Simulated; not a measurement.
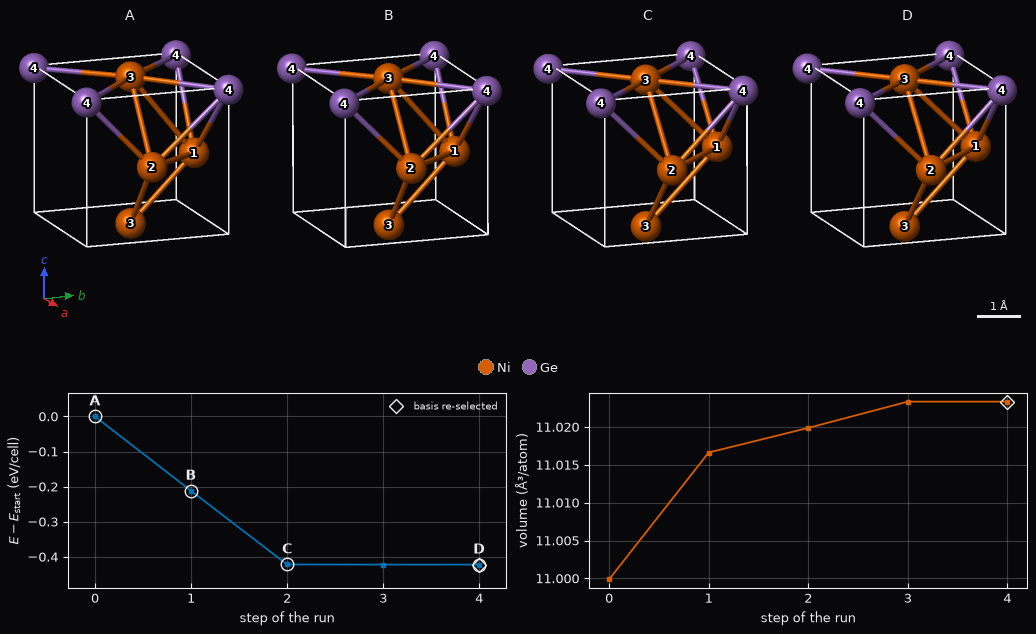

Frames of a relaxation of crystalline Ni₃Ge (set up in P1), marked on the history of the run. The picture is a ball-and-stick view of the cell of the calculation, seen slightly off an axis.

Case: cure: more steps.

Theory: DFT r2SCAN, scalar-relativistic, plane waves, PAW.

Input
```yaml
crystal:
  lattice:
    - [3.5303341067, 0.0, 0.0]
    - [0.0, 3.5303341067, 0.0]
    - [0.0, 0.0, 3.5303341067]
  atoms:
    - { symbol: Ni, position: [0.4589541945, -0.0432188201, 0.4304170039] }
    - { symbol: Ni, position: [-0.0117071451, 0.4660318714, 0.4987476222] }
    - { symbol: Ni, position: [0.5158453185, 0.4888834483, 0.0029241634] }
    - { symbol: Ge, position: [0.0067507498, -0.0026238645, -0.0149317793] }
basis:
  ecutwfc: 500
kpoints:
  mp_grid: { grid: [6, 6, 6] }
hamiltonian:
  xc: r2scan
scf:
  occupations: { method: gaussian, width: 0.1 }
output:
  forces: true
  stress: true
  eigenvalues: true
relax:
  adjacent_minimum: "off"
  f_tol: 0.005
  max_steps: 100
  cell: { stress_tol: 0.05 }
```

Run as
```bash
dft run input.yaml --threads 1 --pin off --max-ram 2560MiB --backend cpu --events-out ev --progress --plain --runs-dir out
```

Describe the path.

Answer. The atom that moves furthest relative to the cell is Ni1 (0.22 Å along [2 1 3]). By element the largest moves are Ni 0.22 Å, Ge 0.09 Å. The volume changes by +0.2 %, with a = b = c 3.530 → 3.533 Å (+0.1 %). Some distances before and after: Ni1–Ni3 2.767 → 2.498 Å, Ni1–Ge4 2.756 → 2.498 Å, Ni1–Ge4 (another image) 2.245 → 2.498 Å, Ni1–Ni3 (another image) 2.246 → 2.498 Å. The space group (tolerance 0.01 Å) goes from P1 (No. 1) to Pm-3m (No. 221). Over 3 accepted moves (4 points after the start) the energy falls by 0.422 eV per cell of the calculation. The largest force component goes from 2.3 to 0.00074 eV/Å. The pressure goes from 6.25 to 0.01 GPa. The SCF was repeated once at an unchanged geometry on a basis and grid sized afresh for the cell, which shifted the energy by 0.1 meV per cell of the calculation at most. Cost: 2.3 min on 1 thread of Intel(R) Xeon(R) 6975P-C (Granite Rapids) (shared host), peak memory 0.56 GiB. Energy changes below include the shifts from bases selected anew. From step 0 to 1: Ni1 moves most (0.06 Å), volume +0.2 %, energy −0.212 eV per cell of the calculation. From step 1 to 2: Ni1 moves most (0.16 Å), energy −0.210 eV per cell of the calculation. From step 2 to 4: energy −0.4 meV per cell of the calculation.

```csv
step,"E − E(0), meV/atom","largest force component, eV/Å","pressure, GPa","volume, Å³/atom",note
0,0.00,2.2818,6.25,11.000,
1,-52.96,1.5072,3.07,11.017,
2,-105.45,0.0255,0.09,11.020,
3,-105.55,0.0008,0.01,11.023,
4,-105.57,0.0007,0.01,11.023,"same geometry, new basis"
```

Limits of the set-up: an element that often carries a moment was run without spin polarisation.
